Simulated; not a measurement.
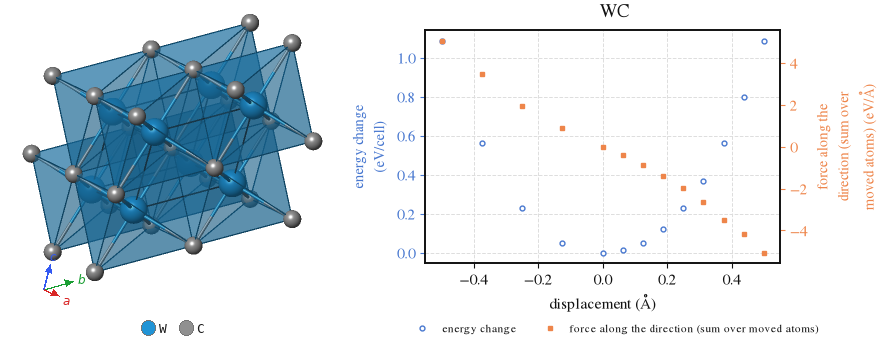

**Figure.** Energy change and force along the direction (sum over moved atoms) against displacement for WC, space group Fm-3m (No. 225). The cell is drawn beside the plot.

The points at displacement −0.375, −0.125, 0.25 and 0.5 follow from computed ones by symmetry.

The energy rises on both sides of the starting structure, which is therefore the lowest of these points. The energy change is 1.09 eV/cell at displacement −0.5000 Å and 1.09 eV/cell at 0.5000 Å; the lowest computed point is at displacement 0.0000 Å (0.00 eV/cell). The force along the direction (sum over moved atoms) falls from 5.1 eV/Å at displacement −0.5000 Å to −5.1 eV/Å at 0.5000 Å, and changes sign near 0.00 Å. The harmonic force constant k (E = k x²/2 near the start) is 6.49 eV/Å².

Method: all atoms of one element of a crystal moved along a line, all else fixed, by plane-wave density functional theory with PAW datasets, free energies less that of the undisturbed cell; scalar-relativistic. Level: PBEsol, no spin polarisation.

| setting | value |
| --- | --- |
| wave cutoff | 420 eV |
| k mesh | 18×18×18 |
| occupations | Gaussian |
| smearing width | 0.15 eV |
| k shift | (0, 0, 0) (mesh steps) |
| start | as given |
| moved element | W |
| direction | (0, −0.7071, −0.7071) (Cartesian unit vector) |

The given structure:
```xyz
2
Lattice="0.0000 2.1927 2.1927 2.1927 0.0000 2.1927 2.1927 2.1927 0.0000" Properties=species:S:1:pos:R:3 pbc="T T T"
W     0.0000    0.0000    0.0000
C     2.1927    2.1927    2.1927
```

Keep in mind: reference crystal is not relaxed.

Timing: 9 of the runs behind this (PBEsol single point; inputs of 2 atoms) took 3.1 to 13 s of wall time each (median 8.5 s), on one thread of AMD EPYC 9R45 (Zen 5) or Intel Xeon Platinum 8488C (Sapphire Rapids). Launch command: `dft run input.yaml --threads 1 --pin off --max-ram 2560MiB --backend cpu --events-out ev --progress --plain --runs-dir out`. The hosts were shared, and the program was a development build.
